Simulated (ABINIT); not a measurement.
**Run report: Ti, optical-spectrum calculation (part 1 of 2)**

The run: optical-spectrum calculation of Ti (3 atoms in the cell). Method and program: Kohn-Sham DFT of a periodic cell, PBEsol, PseudoDojo NC SR PBEsol v0.4.1 standard, no spin polarisation (ABINIT 10.8.3).

The structure derives from a Materials Project entry.

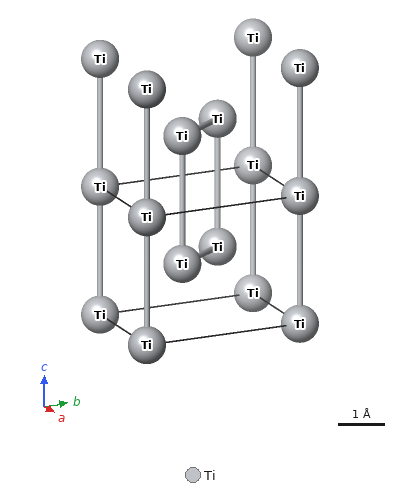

*The structure as given in the input (ball-and-stick view of the cell of the calculation, repeated 1 × 1 × 2, seen slightly off an axis). An atom can appear more than once, as a periodic image.*

**Input file**
```
ndtset 3

pp_dirpath "./"
pseudos "Ti.upf"

acell 3*1.0 Angstrom
rprim
     4.5673748306     0.0000000000     0.0000000000
    -2.2836874153     3.9554626319     0.0000000000
     0.0000000000     0.0000000000     2.8262442700
ntypat 1
znucl 22
natom 3
typat 1 1 1
xred
            2/3            1/3            1/2
            1/3            2/3            1/2
            0.0            0.0            0.0

ecut 1034.032677 eV

ngkpt 12 12 16
nshiftk 1
shiftk 0.0 0.0 0.5
istwfk *1

ixc -116133

occopt 3
tsmear 0.00499791

nstep 80

iomode 3
prteig 0
prtebands 0

nband1 22
tolvrs1 1.0e-12
prtden1 1
prtwf1 0
kptopt1 1

iscf2 -3
getden2 1
nband2 28
nbdbuf2 4
tolwfr2 1.0e-12
nstep2 120
prtden2 0
kptopt2 1

optdriver3 8
wfk_task3 "wfk_optics_fullbz"
getwfk3 2
nband3 24
kptopt3 1
prtevk3 1
inclvkb3 2
```

**File optic.abi**
```
&FILES
 ddkfile_1 = 'runo_DS3_1_EVK.nc',
 ddkfile_2 = 'runo_DS3_2_EVK.nc',
 ddkfile_3 = 'runo_DS3_3_EVK.nc',
 wfkfile = 'runo_DS3_WFK.nc'
/
&PARAMETERS
 broadening = 0.001837,
 domega = 0.002,
 maxomega = 0.8,
 scissor = 0.000000,
 tolerance = 0.002
/
&COMPUTATIONS
 num_lin_comp = 2,
 lin_comp = 11,33,
 num_nonlin_comp = 0
/
```

Launch command:
```bash
mpirun --bind-to none -np 4 abinit run.abi > log 2>&1
optic optic.abi > optic.log 2>&1
```

**Output**
```
.Version 10.8.3 of ABINIT
 DATASET    1 : space group P6/m m m (#191); Bravais hP (primitive hexag.)
================================================================================
 Values of the parameters that define the memory need for DATASET  1.
     intxc =       0    ionmov =       0      iscf =       7    lmnmax =       6
     lnmax =       6     mgfft =      48  mpssoang =       3    mqgrid =    3001
     natom =       3  nloc_mem =       1    nspden =       1   nspinor =       1
    nsppol =       1      nsym =      24    n1xccc =    2501    ntypat =       1
    occopt =       3   xclevel =       2
       mpw =        3884          nfft =       69120          nkpt =         152
================================================================================
================================================================================

 DATASET    2 : space group P6/m m m (#191); Bravais hP (primitive hexag.)
================================================================================
 Values of the parameters that define the memory need for DATASET  2.
     intxc =       0    ionmov =       0      iscf =      -3    lmnmax =       6
     lnmax =       6     mgfft =      48  mpssoang =       3    mqgrid =    3001
     natom =       3  nloc_mem =       1    nspden =       1   nspinor =       1
    nsppol =       1      nsym =      24    n1xccc =    2501    ntypat =       1
    occopt =       3   xclevel =       2
       mpw =        3884          nfft =       69120          nkpt =         152
================================================================================
================================================================================

 DATASET    3 : space group P6/m m m (#191); Bravais hP (primitive hexag.)
================================================================================
 Values of the parameters that define the memory need for DATASET  3.
     intxc =       0    ionmov =       0      iscf =       7    lmnmax =       6
     lnmax =       6     mgfft =      48  mpssoang =       3    mqgrid =    3001
     natom =       3  nloc_mem =       1    nspden =       1   nspinor =       1
    nsppol =       1      nsym =      24    n1xccc =    2501    ntypat =       1
    occopt =       3   xclevel =       2
       mpw =        3884          nfft =       69120          nkpt =         152
================================================================================
================================================================================

--------------------------------------------------------------------------------
------------- Echo of variables that govern the present computation ------------
--------------------------------------------------------------------------------
 -outvars: echo values of preprocessed input variables --------
            acell      1.8897261259E+00  1.8897261259E+00  1.8897261259E+00 Bohr
              amu      4.78800000E+01
             ecut      3.80000000E+01 Hartree
           getden1          0
           getden2          1
           getden3          0
           getwfk1          0
           getwfk2          0
           getwfk3          2
             iscf1          7
             iscf2         -3
             iscf3          7
              ixc     -116133
           jdtset        1    2    3
                       outvar_i_n : Printing only first  50 k-points.
         kptrlatt       12    0    0      0   12    0      0    0   16
          kptrlen      8.54532422E+01
            natom           3
            nband1         22
            nband2         28
            nband3         24
           nbdbuf1          0
           nbdbuf2          4
           nbdbuf3          0
           ndtset           3
            ngfft          48      48      30
             nkpt         152
            nstep1         80
            nstep2        120
            nstep3         80
             nsym          24
           ntypat           1
                       prtocc : prtvol=0, do not print more k-points.
                       prtocc : prtvol=0, do not print more k-points.
                       prtocc : prtvol=0, do not print more k-points.
           occopt           3
        optdriver1          0
        optdriver2          0
        optdriver3          8
           prtden1          1
           prtden2          0
           prtden3          1
        prtebands           0
           prteig           0
           prtevk1          0
           prtevk2          0
           prtevk3          1
            prtwf1          0
            prtwf2          1
            prtwf3          1
            rprim      4.5673748306E+00  0.0000000000E+00  0.0000000000E+00
                      -2.2836874153E+00  3.9554626319E+00  0.0000000000E+00
                       0.0000000000E+00  0.0000000000E+00  2.8262442700E+00
           shiftk      0.00000000E+00  0.00000000E+00  5.00000000E-01
          spgroup         191
           tolvrs1     1.00000000E-12
           tolvrs2     0.00000000E+00
           tolvrs3     0.00000000E+00
           tolwfr1     0.00000000E+00
           tolwfr2     1.00000000E-12
           tolwfr3     0.00000000E+00
           tsmear      4.99791000E-03 Hartree
            typat      1  1  1
         wfk_task1          0
         wfk_task2          0
         wfk_task3          7
                       outvars : Printing only first  50 k-points.
           xangst      2.2836874153E+00  1.3184875440E+00  1.4131221350E+00
                      -8.4513411650E-17  2.6369750879E+00  1.4131221350E+00
                       0.0000000000E+00  0.0000000000E+00  0.0000000000E+00
            xcart      4.3155437721E+00  2.4915803585E+00  2.6704138176E+00
                      -1.5970720199E-16  4.9831607170E+00  2.6704138176E+00
                       0.0000000000E+00  0.0000000000E+00  0.0000000000E+00
             xred      6.6666666667E-01  3.3333333333E-01  5.0000000000E-01
                       3.3333333333E-01  6.6666666667E-01  5.0000000000E-01
                       0.0000000000E+00  0.0000000000E+00  0.0000000000E+00
            znucl       22.00000

================================================================================

 chkinp: Checking input parameters for consistency, jdtset=   1.

 chkinp: Checking input parameters for consistency, jdtset=   2.

 chkinp: Checking input parameters for consistency, jdtset=   3.

================================================================================
== DATASET  1 ==================================================================

--- !DatasetInfo
iteration_state: {dtset: 1, }
dimensions: {natom: 3, nkpt: 152, mband: 22, nsppol: 1, nspinor: 1, nspden: 1, mpw: 3884, }
cutoff_energies: {ecut:  38.0, pawecutdg:  -1.0, }
electrons: {nelect:   3.60000000E+01, charge:   0.00000000E+00, occopt:   3.00000000E+00, tsmear:   4.99791000E-03, }
meta: {optdriver: 0, ionmov: 0, optcell: 0, iscf: 7, paral_kgb: 0, }
...

 Real(R)+Recip(G) space primitive vectors, cartesian coordinates (Bohr,Bohr^-1):
 R(1)=  8.6310875  0.0000000  0.0000000  G(1)=  0.1158603  0.0668919  0.0000000
 R(2)= -4.3155438  7.4747411  0.0000000  G(2)=  0.0000000  0.1337839  0.0000000
 R(3)=  0.0000000  0.0000000  5.3408276  G(3)=  0.0000000  0.0000000  0.1872369
 Unit cell volume ucvol=  3.4456427E+02 bohr^3
 Angles (23,13,12)=  9.00000000E+01  9.00000000E+01  1.20000000E+02 degrees

 getcut: wavevector=  0.0000  0.0000  0.0000  ngfft=  48  48  30
         ecut(hartree)=     38.000   => boxcut(ratio)=   2.00410

--- Pseudopotential description ------------------------------------------------
- pspini: atom type   1  psp file is ./Ti.upf
  22.00000  12.00000  180301                  znucl, zion, pspdat
12 -116133 2 -1 1586                          pspcod,pspxc,lmax,lloc,mmax
     nproj     2     2     2

   1.59507380E+03                                ecore*ucvol(ha*bohr**3)
--------------------------------------------------------------------------------

================================================================================

--- !BeginCycle
iteration_state: {dtset: 1, }
solver: {iscf: 7, nstep: 80, nline: 4, wfoptalg: 0, }
tolerances: {tolvrs: 1.00E-12, }
...

     iter   Etot(hartree)      deltaE(h)  residm     vres2
 ETOT  1  -177.71997068941    -1.777E+02 1.456E-01 1.522E+02
 ETOT  2  -177.70825128299     1.172E-02 2.540E-02 1.028E+03
 ETOT  3  -177.71182331416    -3.572E-03 2.113E-02 1.143E+03
 ETOT  4  -177.89376065944    -1.819E-01 1.448E-02 6.579E+01
 ETOT  5  -177.90559631548    -1.184E-02 8.206E-03 4.172E+00
 ETOT  6  -177.90629376766    -6.975E-04 8.405E-03 1.324E+00
 ETOT  7  -177.90658075176    -2.870E-04 4.978E-03 5.612E-05
 ETOT  8  -177.90660816141    -2.741E-05 2.540E-03 1.203E-04
 ETOT  9  -177.90662073684    -1.258E-05 3.438E-03 9.675E-05
 ETOT 10  -177.90662676347    -6.027E-06 1.293E-03 1.262E-04
 ETOT 11  -177.90662984857    -3.085E-06 2.458E-03 3.702E-05
 ETOT 12  -177.90663146779    -1.619E-06 7.869E-04 3.263E-06
 ETOT 13  -177.90663235599    -8.882E-07 1.098E-03 1.766E-06
 ETOT 14  -177.90663286062    -5.046E-07 6.879E-04 1.196E-06
 ETOT 15  -177.90663316079    -3.002E-07 9.618E-04 3.399E-07
 ETOT 16  -177.90663334326    -1.825E-07 5.173E-04 1.301E-05
 ETOT 17  -177.90663346368    -1.204E-07 8.103E-04 2.075E-06
 ETOT 18  -177.90663354299    -7.931E-08 4.210E-04 1.073E-06
 ETOT 19  -177.90663359711    -5.413E-08 6.043E-04 5.055E-06
 ETOT 20  -177.90663363564    -3.852E-08 3.677E-04 9.283E-06
 ETOT 21  -177.90663366489    -2.926E-08 5.674E-04 7.543E-06
 ETOT 22  -177.90663368803    -2.314E-08 3.639E-04 1.768E-07
 ETOT 23  -177.90663370498    -1.695E-08 5.421E-04 2.448E-08
 ETOT 24  -177.90663371823    -1.326E-08 3.262E-04 6.822E-08
 ETOT 25  -177.90663372882    -1.058E-08 4.710E-04 6.070E-08
 ETOT 26  -177.90663373735    -8.534E-09 2.679E-04 6.110E-08
 ETOT 27  -177.90663374433    -6.977E-09 3.769E-04 3.188E-08
 ETOT 28  -177.90663375008    -5.747E-09 3.027E-04 7.246E-09
 ETOT 29  -177.90663375485    -4.773E-09 2.826E-04 1.102E-08
 ETOT 30  -177.90663375886    -4.006E-09 3.372E-04 1.945E-08
 ETOT 31  -177.90663376226    -3.406E-09 2.773E-04 5.113E-10
 ETOT 32  -177.90663376517    -2.904E-09 3.461E-04 2.164E-10
 ETOT 33  -177.90663376768    -2.510E-09 2.727E-04 3.458E-10
 ETOT 34  -177.90663376987    -2.193E-09 3.253E-04 1.347E-10
 ETOT 35  -177.90663377180    -1.927E-09 2.450E-04 2.188E-12
 ETOT 36  -177.90663377351    -1.710E-09 2.795E-04 9.512E-12
 ETOT 37  -177.90663377502    -1.509E-09 2.015E-04 2.087E-11
 ETOT 38  -177.90663377637    -1.357E-09 2.207E-04 1.412E-11
 ETOT 39  -177.90663377759    -1.215E-09 1.533E-04 2.506E-11
 ETOT 40  -177.90663377867    -1.081E-09 1.628E-04 1.104E-11
 ETOT 41  -177.90663377964    -9.694E-10 1.104E-04 7.282E-12
 ETOT 42  -177.90663378049    -8.527E-10 1.151E-04 6.258E-12
 ETOT 43  -177.90663378126    -7.739E-10 1.117E-04 1.205E-11
 ETOT 44  -177.90663378195    -6.817E-10 8.283E-05 9.056E-12
 ETOT 45  -177.90663378254    -5.927E-10 1.111E-04 1.695E-11
 ETOT 46  -177.90663378308    -5.390E-10 8.138E-05 7.379E-12
 ETOT 47  -177.90663378355    -4.728E-10 1.085E-04 7.496E-13

 At SCF step   47       vres2   =  7.50E-13 < tolvrs=  1.00E-12 =>converged.

 Cartesian components of stress tensor (hartree/bohr^3)
  sigma(1 1)=  1.19679214E-04  sigma(3 2)=  0.00000000E+00
  sigma(2 2)=  1.19679214E-04  sigma(3 1)=  0.00000000E+00
  sigma(3 3)=  1.25150524E-04  sigma(2 1)=  0.00000000E+00
```
